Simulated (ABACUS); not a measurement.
**A series of single points on Ti**

System: Ti (Fm-3m, 1 atom in the cell).
Method: Kohn-Sham DFT of a periodic cell, PBE, PseudoDojo NC SR 0.4.1 PBE standard, no spin polarisation (ABACUS 3.10.1).

The 7 runs differ only in the geometry, by an even scaling of the cell at fixed fractional positions. The structure derives from an entry of the Crystallography Open Database.

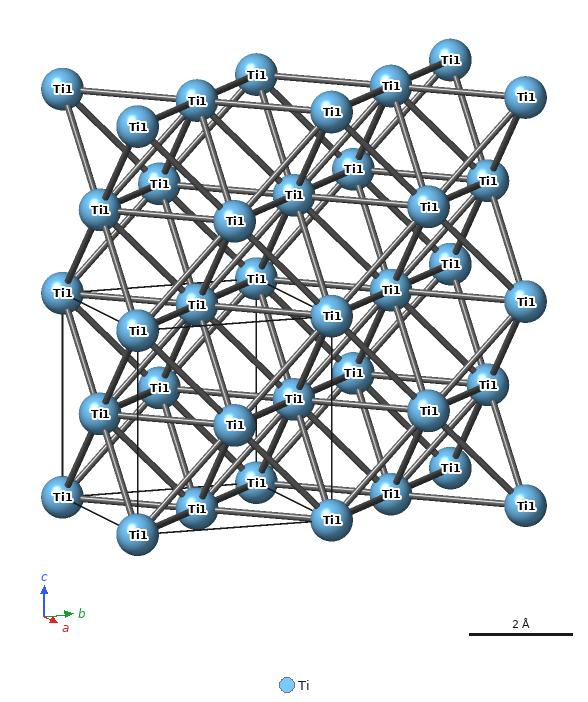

Figure 1. The structure of run 4 (ball-and-stick view of the cell 4 times as large as that of the calculation, set on its symmetry axes, repeated 1 × 2 × 2, seen slightly off an axis; atoms are numbered from 1 in the order of the input).

### Input of run 4
```
INPUT_PARAMETERS
suffix              Ti
calculation         scf
basis_type          lcao
pseudo_dir          ./
orbital_dir         ./
symmetry            1
dft_functional      pbe
ecutwfc             100
pseudo_rcut         10
nspin               1
nbands              10
ks_solver           genelpa
smearing_method     fd
smearing_sigma      0.00367493
scf_thr             1e-07
scf_nmax            100
mixing_type         broyden
mixing_beta         0.7
cal_force           1
cal_stress          1
out_mul             1
```

### File STRU of run 4
```
ATOMIC_SPECIES
Ti 47.8670 Ti.upf

NUMERICAL_ORBITAL
Ti_confined-atom_7au_4s3p3d1f.orb

LATTICE_CONSTANT
1.8897261246

LATTICE_VECTORS
0.0000000000 2.0300000000 2.0300000000
2.0300000000 0.0000000000 2.0300000000
2.0300000000 2.0300000000 0.0000000000

ATOMIC_POSITIONS
Direct

Ti
0.0
1
0.0000000000 0.0000000000 0.0000000000 1 1 1
```

### File KPT of run 4
```
K_POINTS
0
Gamma
11 11 11 0 0 0
```

Command:
```bash
OMP_NUM_THREADS=1 mpirun -np 4 abacus > log
```

Run 3 differs from it as follows:
```diff
-0.0000000000 2.0300000000 2.0300000000
-2.0300000000 0.0000000000 2.0300000000
-2.0300000000 2.0300000000 0.0000000000
+0.0000000000 2.0163754284 2.0163754284
+2.0163754284 0.0000000000 2.0163754284
+2.0163754284 2.0163754284 0.0000000000
```

### Results, with one run withheld

| run | volume per atom (Å³) | free energy per atom, from the lowest run given (meV) | pressure (GPa) |
| --- | --- | --- | --- |
| 1 | 15.727 | 62.49 | 12.93 |
| 2 | 16.062 | 38.70 | 9.86 |
| 3 | 16.396 | ? | ? |
| 4 | 16.731 | 9.10 | 4.49 |
| 5 | 17.065 | 2.20 | 2.14 |
| 6 | 17.400 | 0.00 | −0.02 |
| 7 | 17.735 | 2.17 | −2.00 |

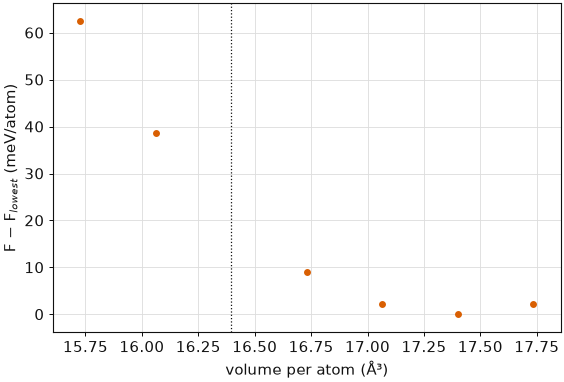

Figure 2. Free energy per atom of the runs given; the dotted line marks run 3.

Fit the runs given and predict run 3.

A cubic polynomial in V^(−2/3) (the Birch–Murnaghan form), fitted to the 6 runs given, misses them by at most 0.02 meV per atom. With x = V^(−2/3) − 0.15268 Å⁻², it reads F = 8.2326 + 4383.2 x + 5.8068e+05 x² − 1.0424e+06 x³ (meV per atom). At run 3 it gives 21.12 meV per atom, and the run itself gives 21.09. The slope of the fit gives a pressure −dF/dV of 7.06 GPa there, and the run prints 7.06 GPa. The fit has its minimum at 17.397 Å³ per atom, where V d²F/dV² gives 108 GPa: the bulk modulus at this level, since symmetry fixes the shape and the positions.

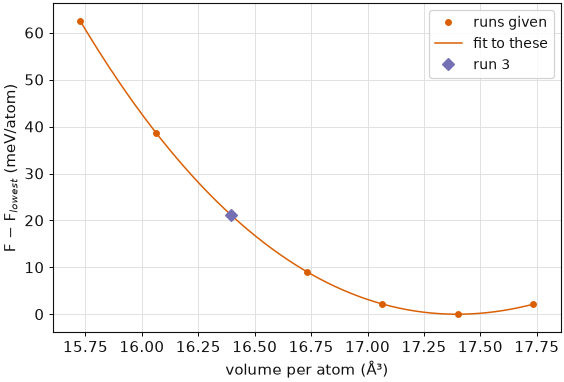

Figure 3. The fit and the withheld run.

### Some lines of the output (run 3)
```
[...]
                          Volume (Bohr^3) = 110.647
                             Volume (A^3) = 16.3962
 E_Fermi        1.0780043622         14.6670017945
 E_Fermi        1.0312579775         14.0309846019
 E_Fermi        1.0465196031         14.2386296709
 E_Fermi        1.0458968902         14.2301572269
 E_Fermi        1.0458958209         14.2301426787
 E_Fermi        1.0458975793         14.2301666028
 E_KS(sigma->0) -118.7039016942      -1615.0494378723
 E_Fermi        1.0458975474         14.2301661695
 final etot is -1615.054661 eV
 EFERMI = 14.230166169 eV
 TOTAL-PRESSURE: 70.593256 KBAR
 !FINAL_ETOT_IS -1615.0546609775253728 eV
```

Notes: Points of doubt noted for this run: home made orbitals.

Wall time of the runs: PBE single point, 3.6 s; PBE equation of state (6 runs), 3.3 to 3.8 s each. They ran on 4 MPI ranks of AMD EPYC 9B45 (Zen 5). Each time covers all that its run computed. The hosts were shared with other jobs, which can slow a run.
